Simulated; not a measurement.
LiMnAs

Input file:

```
crystal:
  lattice:
    - [4.263, 0.0, 0.0]
    - [0.0, 4.263, 0.0]
    - [0.0, 0.0, 6.179]
  atoms:
    - { symbol: As, position: [0.5, 0.0, 0.242] }
    - { symbol: As, position: [0.0, 0.5, 0.758] }
    - { symbol: Mn, position: [0.5, 0.5, 0.0], spin: 4.0 }
    - { symbol: Mn, position: [0.0, 0.0, 0.0], spin: 4.0 }
    - { symbol: Li, position: [0.5, 0.5, 0.5] }
    - { symbol: Li, position: [0.0, 0.0, 0.5] }
hamiltonian:
  xc: pbe
  pseudopotentials: { kind: paw }
magnetization:
  spin_polarized: true
kpoints:
  mp_grid: { grid: [6, 6, 5] }
scf:
  occupations: { method: fermi_dirac, width: 0.05 }
output:
  forces: true
  stress: true
  eigenvalues: true
  write_density: true
  write_potential: true
  elf: true
  volumetric_format: npy
```

Launched as:

```sh
dft run input.yaml --threads 2 --pin off --max-ram 5120MiB --backend cpu --events-out ev --progress --plain --runs-dir out
```

Below, planes, directions and counts refer to the conventional cell (a = 4.26 Å, b = 4.26 Å, c = 6.18 Å, α = 90.00°, β = 90.00°, γ = 90.00°).

Space group P4/nmm; not relaxed (largest force 0.5 eV/Å); computed pressure about −2 GPa in this cell; the SCF solution may not be the lowest one; the program warned that another magnetic order may lie lower; spin-polarised.

These are results of Kohn-Sham DFT of a periodic cell, PBE, built-in PAW, not measurements.

In a PAW calculation such maps are meaningful between the atoms, not at the nuclei.

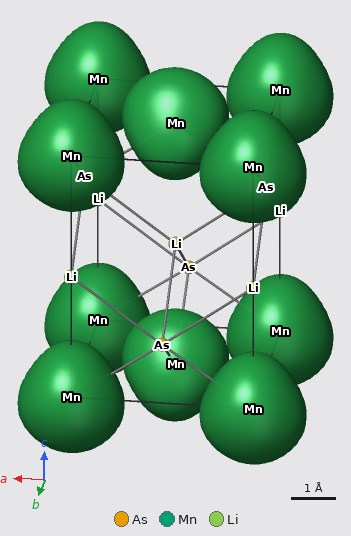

Figure 1. Isosurfaces of the spin density (up minus down) at +0.05 (green) and −0.05 e/Å³ (red), seen at an oblique angle. Sticks mark near contacts.

> Describe the spin distribution.

The spin density sits on Mn: +3.8 μB (×2) in one cell of 6 atoms: parallel moments (a ferromagnetic arrangement) in this solution. The cell of the calculation (6 atoms) carries 8.3 μB of net spin moment. Only one sign reaches the isovalue.

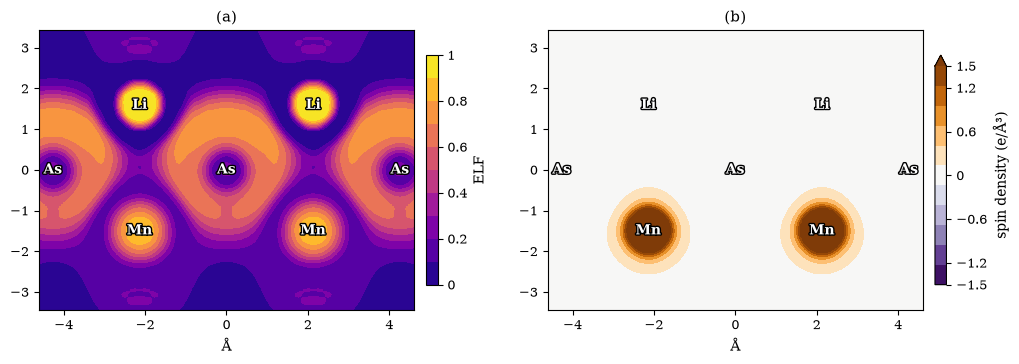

Figure 2. (a) ELF; (b) magnetisation density (up minus down) on the (100) plane of the conventional cell.

> What do the fields say about this system?

The section cuts through As, Mn and Li sites.
Mn–As (2.60 Å): the ELF is about 0.50 at the midpoint.
Li–As (2.66 Å): the ELF peaks at about 0.75 in the valence shell of As, 1.2 Å from its nucleus, and is about 0.75 at the midpoint.
The features right at Mn and Li lie inside the PAW spheres, where the map follows smoothed inner orbitals and isn't to be read closely.

Timing: the PBE single point behind this (6 atoms in its input) took 19 s on 2 threads of Arm Neoverse V1, with a peak memory of 0.56 GiB. The host was shared, and the program was a development build.
